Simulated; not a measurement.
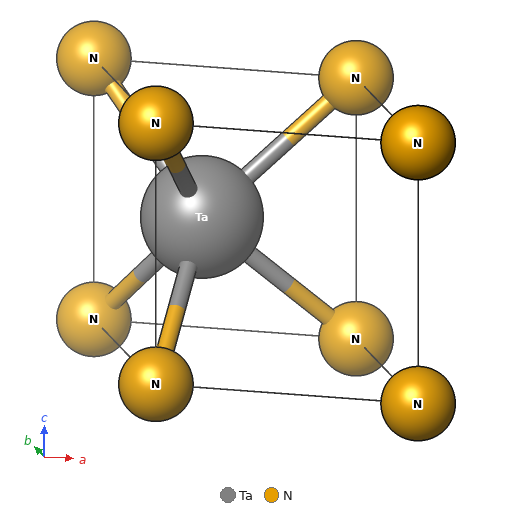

System: TaN, space group P-6m2 (No. 187). The picture shows the conventional cell.

Structure:
```xyz
2
Lattice="2.9240 0.0000 0.0000 -1.4620 2.5322 0.0000 0.0000 0.0000 2.8707" Properties=species:S:1:pos:R:3 pbc="T T T"
Ta    0.0000    1.6882    1.4354
N     0.0000    0.0000    0.0000
```

One of the inputs:
```
crystal:
  lattice:
    - [2.938, 0.0, 0.0]
    - [-1.469, 2.5443826363, 0.0]
    - [0.0, 0.0, 2.883]
  atoms:
    - { symbol: Ta, position: [0.3333333333, 0.6666666667, 0.5] }
    - { symbol: "N", position: [0.0, 0.0, 0.0] }
basis:
  ecutwfc: 420
kpoints:
  mp_grid: { grid: [18, 18, 14] }
hamiltonian:
  xc: pbesol
scf:
  occupations: { method: gaussian, width: 0.1 }
output:
  forces: true
  stress: true
  eigenvalues: true
relax:
  adjacent_minimum: "off"
  f_tol: 0.005
  max_steps: 80
  cell: { stress_tol: 0.05 }
```

Launched with:
```bash
dft run input.yaml --threads 1 --pin off --max-ram 2560MiB --backend cpu --events-out ev --progress --plain --runs-dir out
```

Calculation: third-order Birch-Murnaghan fit to density functional energies at scaled volumes of the given relaxed cell, shape and atoms relaxed at each volume (as far as symmetry leaves them free); energies count from the fitted minimum; plane waves with PAW datasets, Γ-centred k mesh. Level: PBEsol, no spin polarisation.

- wave cutoff: 420 eV
- k mesh: 18×18×14
- occupations: Gaussian
- smearing width: 0.1 eV

Predict the energy above the minimum and pressure against volume. The volume takes the values 9.990, 10.309, 10.628, 10.947, 11.265 Å³/atom.

A third-order Birch–Murnaghan fit gives V0 = 10.63 Å³/atom, B0 = 362 GPa and B′ = 4.3. The energy above the minimum is 48.2 meV/atom at volume 9.990 Å³/atom and 39.0 meV/atom at 11.265 Å³/atom; the lowest computed point is at volume 10.628 Å³/atom (0.0 meV/atom), and no other minimum shows among the points. The pressure falls from 25.59 GPa at volume 9.990 Å³/atom to −18.58 GPa at 11.265 Å³/atom, and changes sign near 10.63 Å³/atom. The solid is metallic at every point.

```tsv
volume (Å³/atom)	energy above the minimum (meV/atom)	pressure (GPa)
9.990	48.2	25.59
10.309	11.4	11.78
10.628	0.0	0.00
10.947	10.3	-10.04
11.265	39.0	-18.58
```

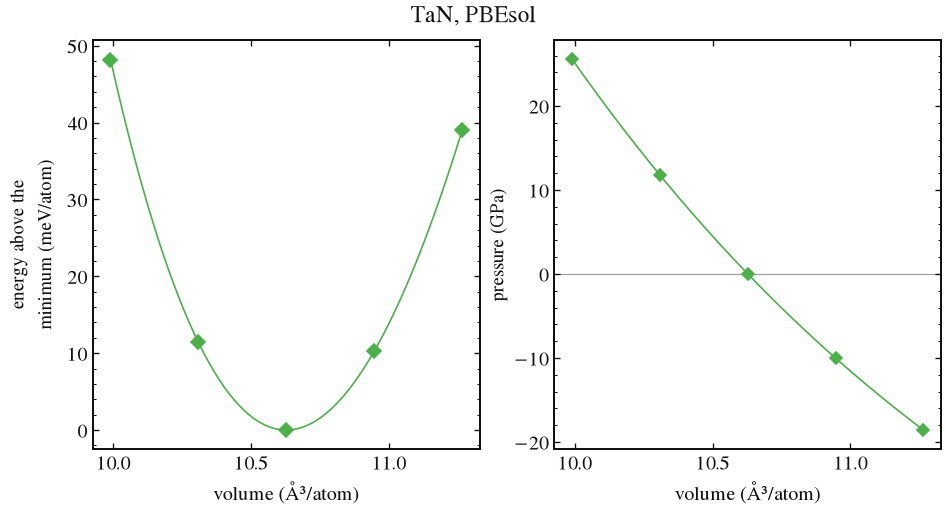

Wall times with 2 atoms in the input, where recorded: PBEsol fixed-volume relaxation (4 runs), 18 to 19 s each on one thread of Intel Xeon 6975P-C (Granite Rapids); PBEsol cell relaxation, 2.6 min on one thread of Intel Xeon at 2.5 GHz (Skylake/Cascade Lake). Each time covers all that its run computed. The hosts were shared, and the program was a development build.
